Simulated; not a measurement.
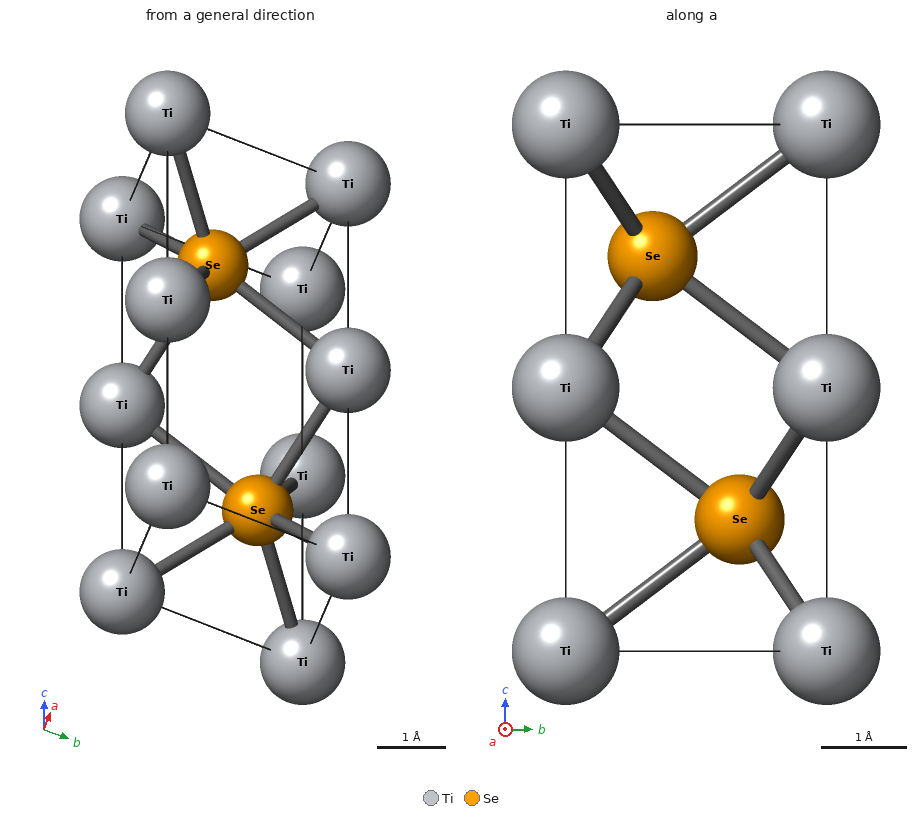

Drawn in the ball-and-stick manner and seen from a general direction and along the a axis. Atoms at the boundary of the conventional unit cell (the box) are drawn once for each face, edge or corner they touch.

Lattice parameters: a = 3.56 Å, b = 3.56 Å, c = 6.22 Å, α = 90.00°, β = 90.00°, γ = 120.00°.

Count the atoms and give the formula.

Answer. TiSe. The cell holds 2 Ti, 2 Se, counting shared atoms by their share.

Determine the space group.

Answer. P6_3/mmc (No. 194), with Ti on 2a and Se on 2c.

To which structure type does it belong?

Answer. Nickel arsenide (NiAs) type.

What is Se bonded to?

Answer. Each Se has six Ti in a distorted trigonal prismatic arrangement at about 2.6 Å.

Does the bonding give isolated units, chains, sheets or a framework?

Answer. The bonds build a three-dimensional framework.

It goes back to a structure as deposited in the Crystallography Open Database. Earlier steps of the study may have refined or changed the cell and positions. It was the input of a calculation with the program.

At this level of theory the cell isn't at rest (compressed, at 4 GPa), so its distances can differ from those at equilibrium, the more so the softer the solid.

The run behind this (4 atoms in its input) took 23 s of wall time on 2 threads (processor not recorded). The program was a development build.
